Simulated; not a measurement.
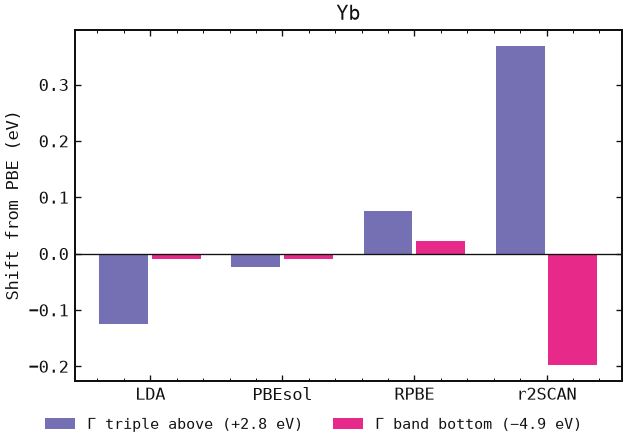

Levels near the Fermi level of bcc Yb, space group Im-3m (No. 229), 1 atom in the primitive cell (cubic a = 4.303 Å), a metal, by five methods on one cell, as shifts from PBE. Each level is counted from the Fermi level of its run and named by k point, degeneracy (spin aside) and side; the legend gives its PBE energy; the band bottom is the lowest valence level above the core-like shells.

Q: Which method departs most from PBE, and how?

A: r2SCAN: it moves Γ triple above by +0.37 eV and Γ band bottom by −0.20 eV. At these levels the other methods stay within 0.12 eV of PBE.

Q: How does the occupied bandwidth compare?

A: The Fermi level lies 4.94 eV (LDA), 4.93 eV (PBE), 4.94 eV (PBEsol), 4.90 eV (RPBE) and 5.12 eV (r2SCAN) above the band bottom.

| method | Γ triple above (eV) | Γ band bottom (eV) |
| --- | --- | --- |
| LDA | 2.70 | −4.94 |
| PBE | 2.83 | −4.93 |
| PBEsol | 2.80 | −4.94 |
| RPBE | 2.90 | −4.90 |
| r2SCAN | 3.19 | −5.12 |

Settings. LDA: all-electron LAPW, 9×9×9 k mesh, Fermi-Dirac smearing of 0.05 eV. PBE: all-electron LAPW, 9×9×9 k mesh, Fermi-Dirac smearing of 0.05 eV. PBEsol: all-electron LAPW, 9×9×9 k mesh, Gaussian smearing of 0.05 eV. RPBE: all-electron LAPW, 9×9×9 k mesh, Gaussian smearing of 0.1 eV. r2SCAN: all-electron LAPW, 9×9×9 k mesh, Fermi-Dirac smearing of 0.05 eV. No run carries moments or holds spin-orbit coupling.

Spin-orbit coupling is left out, which matters for Yb. Semilocal functionals put the filled 4f levels of Yb too high. This isn't the form of Yb at room conditions, which is fcc. The meshes or smearings differ, which moves the Fermi levels.

Wall-clock times: PBEsol single point, 10 s; RPBE single point, 12 s; PBE single point, 12 s; LDA band structure, 13 s; r2SCAN band structure, 37 s. They ran on 2 threads of AMD EPYC 7R32 (Zen 2) or Arm Neoverse V2. Launch command of the longest: `dft run input.yaml --threads 2 --pin off --max-ram 6144MiB --backend cpu --events-out ev --progress --plain --runs-dir out`. The times give a sense of scale, and aren't a controlled comparison. The hosts were shared, so the times are rough. The program was a development build.
